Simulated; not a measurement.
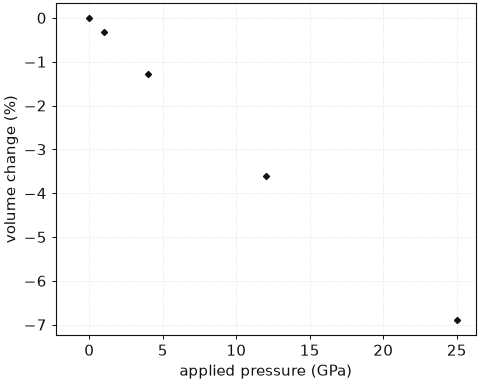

The figure shows the volume change against applied pressure for Ta₂N, space group P-31m (No. 162).

Cell as given: a = 5.291 Å, b = 5.291 Å, c = 4.930 Å, α = 90.00°, β = 90.00°, γ = 120.00°; 9 atoms.

Computed with an electronic-structure code: volume, enthalpy and cell of a crystal along a series of hydrostatic pressures at zero temperature, keeping its symmetry; changes are against the given cell; the k mesh follows the cell and the gap; plane waves with PAW datasets, Γ-centred k mesh. Level: r2SCAN, no spin polarisation.

```json
{"setting": "wave cutoff", "value": "500 eV"}
{"setting": "occupations", "value": "Gaussian"}
{"setting": "k mesh at zero pressure", "value": "12×12×8"}
{"setting": "smearing width at zero pressure", "value": "0.1 eV"}
```

The point at applied pressure −1 GPa is left out of the plot. What does the calculation give there?

```csv
applied pressure (GPa),volume change (%)
-1,0.33
```

Caveats: no spin polarisation, a magnetic state may lie lower; odd electron count without spin.

Cost: 6 timed runs behind this (inputs of 9 atoms) took 3.8 to 11 min of wall time each (median 5 min), on 2 threads of Arm Neoverse V1 or Intel Xeon at 2.5 GHz (Skylake/Cascade Lake). For example: r2SCAN cell relaxation, 11 min. The hosts were shared, and the program was a development build.
